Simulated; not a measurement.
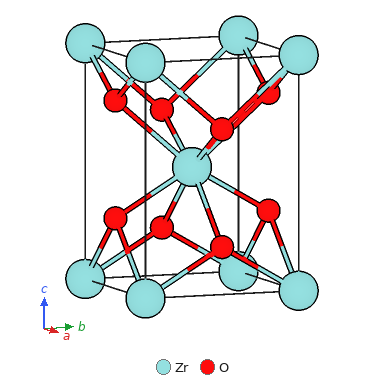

System: ZrO₂, space group P4_2/nmc (No. 137). The picture shows the conventional cell.

Input file:
```
crystal:
  lattice:
    - [3.584494494, 0.0, 0.0]
    - [0.0, 3.584494494, 0.0]
    - [0.0, 0.0, 5.1772022296]
  atoms:
    - { symbol: Zr, position: [0.0, 0.0, 0.0] }
    - { symbol: Zr, position: [0.5, 0.5, 0.5] }
    - { symbol: O, position: [0.0, 0.5, 0.2014805445] }
    - { symbol: O, position: [0.0, 0.5, 0.7014805445] }
    - { symbol: O, position: [0.5, 0.0, 0.2985194555] }
    - { symbol: O, position: [0.5, 0.0, 0.7985194555] }
kpoints:
  mp_grid: { grid: [6, 6, 4] }
hamiltonian:
  xc: pbesol
scf:
  occupations: { method: fixed }
phonons:
  method: dfpt
  dielectric: true
  qpoints: [[0, 0, 0]]
  rigid_motions: translations
```

Command:
```bash
dft run input.yaml --threads 2 --pin off --max-ram 20275MiB --backend cpu --events-out ev --progress --plain --runs-dir out
```

Calculation: perturbation theory at the zone centre of a relaxed insulator, optical modes (intensities summed over a level), dielectric tensors and Born charges, a negative frequency is imaginary, spin-unpolarised plane waves. Level: PBEsol.

- periodic directions: 3
- potentials: PAW
- wave cutoff: 420 eV
- k mesh: 6×6×4

What does the calculation give for the infrared spectrum of the zone-centre phonons?

The strongest infrared line is at 434.2 cm⁻¹, followed by 327.5 (53 % of it) and 114.6 (49 % of it).

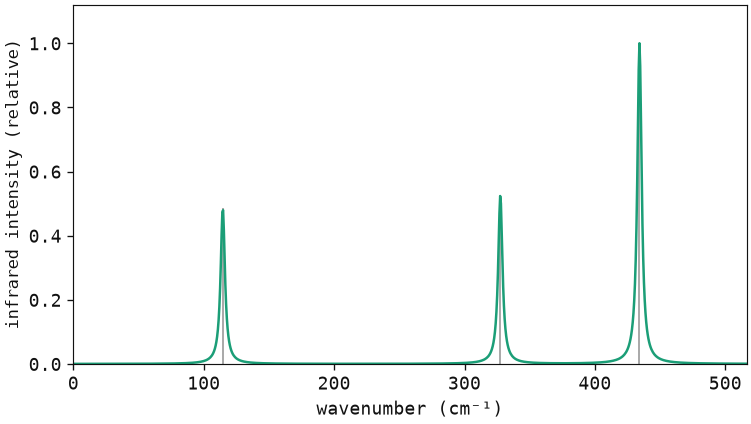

Lines are broadened by Lorentzians of 4 cm⁻¹ full width; the spectrum is scaled to its strongest line. These are zero-field (TO) frequencies; inactive modes don't show.

Cost: the PBEsol phonon run behind this needed 56 s of wall time on 2 threads of AMD EPYC 7R13 (Zen 3), with a peak memory of 0.99 GiB. The host was shared with other jobs. The program was a development build.
